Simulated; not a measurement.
```yaml
crystal:
  lattice:
    - [3.74667, 0.00000, 0.00000]
    - [-1.87333, 3.24471, 0.00000]
    - [0.00000, 0.00000, 6.10831]
  atoms:
    - { symbol: Zr, position: [0.00000, 0.00000, 0.00000] }
    - { symbol: Se, position: [0.66667, 0.33333, 0.75000] }
    - { symbol: Se, position: [0.33333, 0.66667, 0.25000] }
```

Space group P-3m1; not relaxed (largest force 0.8 eV/Å); computed pressure about 3 GPa in this cell.

These are results of an electronic-structure code, Kohn-Sham DFT of a periodic cell, PBE with D3(BJ), built-in PAW, not measurements.

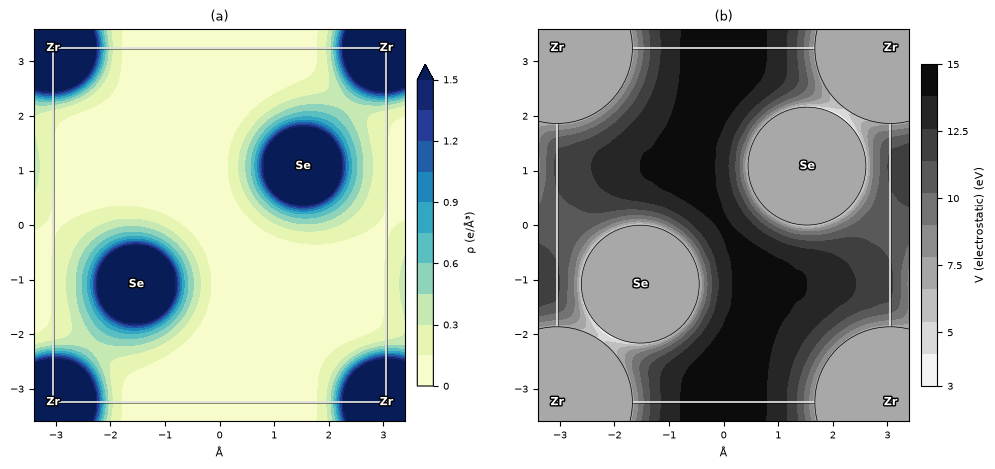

ZrSe$_{2}$. (a) valence pseudo-density; (b) electrostatic potential energy of an electron on the (110) plane of the conventional cell. Grey discs cover the atomic cores in the potential map.

The density is the valence pseudo-density of a PAW calculation; it isn't the true density close to the nuclei.

Read the bonding off the picture.

Answer. Atoms in the plane: Zr and Se. Zr–Se (2.65 Å): the density is about 0.42 e/Å³ at the midpoint. Between the atoms the lowest density in this plane is 0.01 e/Å³. Outside the cores the potential energy rises away from the atoms and is highest about 2.6 Å from the nearest atoms; its zero is arbitrary.

Does the calculation make it a metal, or give it a gap?

Answer. It is gapped, with a Kohn–Sham gap of 0.36 eV on the k-point mesh, an upper bound to the gap of this method.

Run time: the PBE+D3(BJ) single point behind this (3 atoms in its input) took 3.1 s of wall time on 2 threads of Arm Neoverse V2, with a peak memory of 0.39 GiB. Command: `dft run input.yaml --threads 2 --pin off --max-ram 5120MiB --backend cpu --events-out ev --progress --plain --runs-dir out`. The host was shared, and the program was a development build.
